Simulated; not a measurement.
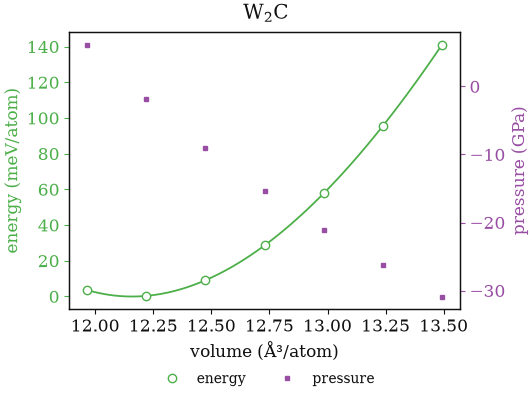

The plot gives the computed energy and pressure against volume for W₂C, space group P-3m1 (No. 164).

Cell as given: a = 3.070 Å, b = 3.070 Å, c = 4.678 Å, α = 90.00°, β = 90.00°, γ = 120.00°; 3 atoms.

How it was computed, with an electronic-structure code: plane-wave DFT, no spin polarisation; energies at scaled volumes of the given cell, shape and fractions fixed, counted from the fit's minimum, third-order Birch-Murnaghan fit. Level: LDA.

- k mesh: 10×10×6
- occupations: Fermi–Dirac
- smearing width: 0.05 eV
- potentials: built-in PAW
- wave cutoff: 420 eV
- density cutoff: 1680 eV

> How stiff is the solid, and where is its volume at rest?

A third-order Birch–Murnaghan fit gives V0 = 12.16 Å³/atom, B0 = 372 GPa and B′ = 4.3.

> Read off the course of the pressure.

It falls from 6.14 GPa at volume 11.97 Å³/atom to −30.87 GPa at 13.49 Å³/atom, and changes sign near 12.16 Å³/atom.

Note: the atomic fractions, and in a volume scan the shape, are frozen while scaling, which makes layered, chain and framework solids too stiff.

Run time: a run of the LDA equation of state behind this (3 atoms in its input) needed 20 s of wall time on one thread of Intel Xeon at 2.3 GHz. The host was shared, so the time is rough. The program was a development build.
